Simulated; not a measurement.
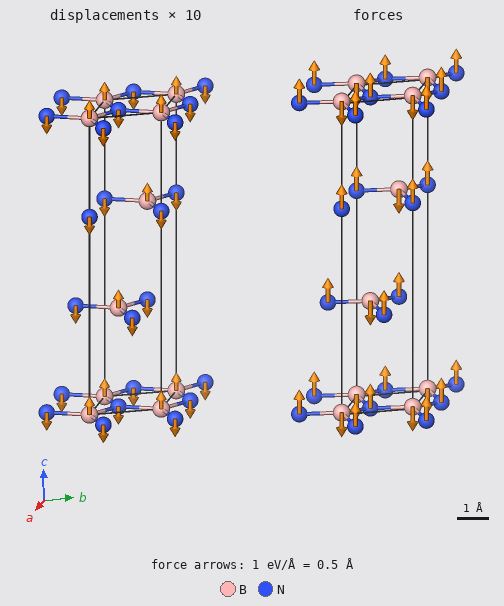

Left: a symmetric starting cell of BN, with orange arrows for the displacements applied to it (without the part that the change of the cell carries along). Right: the displaced structure with the computed forces. Besides, the cell is strained by +5.0 % along c and −1.0 % across it (volume +2.9 %). Style: ball-and-stick. Shown: the conventional cell (3 times the calculation's cell), slightly off an axis. Lengths and directions refer to the drawn axes.

These are results of DFT r2SCAN, scalar-relativistic, plane waves, PAW, not measurements. Set-up: plane-wave cutoff 500 eV; k-point mesh 12 × 12 × 12; occupations gaussian; smearing width 0.02 eV; no spin polarisation.

Q: Where do the forces point?

A: Atoms are displaced by 0.06 Å relative to the cell: B 0.06 Å along +c, N 0.06 Å along −c. No relaxation follows. The starting cell wasn't computed here and needn't be at equilibrium, so the pressure needn't be due to the change alone. The pressure is 5.7 GPa (not all of it need come from the change, since the unchanged cell can be under pressure at this level too). The principal stresses (compression positive) are −2.4 GPa along c and 9.7 GPa across it. The largest forces, 1.7 eV/Å, act on B and N; on the N atom it points along +c. The forces point straight back along the displacements (cosine −1.00). Among the bonded contacts that change: B–N 1.445 → 1.435 Å. The space group stays R3m (No. 160).

Timing: the r2SCAN single point behind this (2 atoms in its input) took 16 s of wall time on one thread (processor not recorded). The command was `dft run input.yaml --threads 1 --pin off --max-ram 1331MiB --backend cpu --events-out ev --progress --plain --runs-dir out`. The program was a development build.
